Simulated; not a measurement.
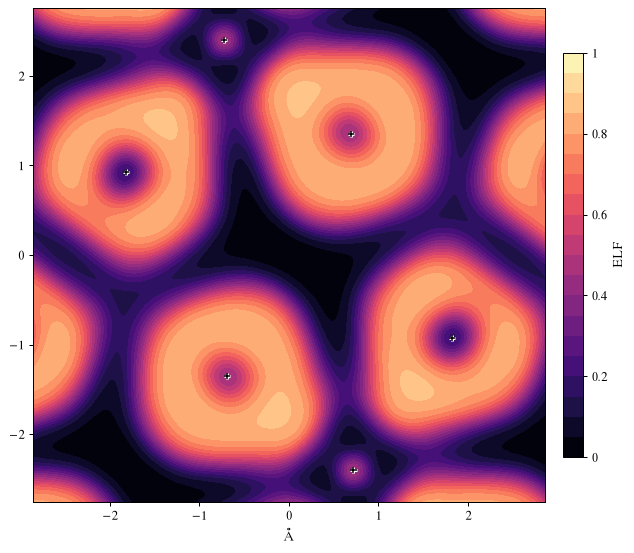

The electron localisation function on a plane through atoms (crosses mark nuclei in the plane).

These are results of DFT PBE, scalar-relativistic, plane waves, PAW, not measurements.

Candidates:
A. SiO$_{2}$, a = 4.24 Å, b = 4.24 Å, c = 2.69 Å, α = 90.00°, β = 90.00°, γ = 90.00°. Space group P4₂/mnm; a structure from a database of computed crystals, not necessarily the ambient phase.
B. LiSn$_{6}$S$_{12}$ (cell with a defect), a = 7.41 Å, b = 7.77 Å, c = 9.37 Å, α = 110.98°, β = 90.00°, γ = 103.79°. The program warned that a starting moment wasn't kept; spin-polarised, but the moments vanished.
C. ZnS, a = 5.41 Å, b = 5.41 Å, c = 5.41 Å, α = 90.00°, β = 90.00°, γ = 90.00°. Space group F-43m.

> Which candidate gave the map?

Candidate A: SiO$_{2}$ on the (111) plane of the conventional cell, which holds Si and O. Si–O (1.77 Å): the ELF peaks at about 0.85 between the atoms. Si–O (1.84 Å): the ELF peaks at about 0.85 between the atoms.

Wall times: PBE single point (2 runs, 6 to 8 atoms), 3.5 to 7.2 s each on one thread; PBE relaxation (19 atoms), 94 s on 4 threads. They ran on Arm Neoverse V2 or Intel Xeon 6975P-C (Granite Rapids). Each time covers all that its run computed. The hosts were shared, and the program was a development build.
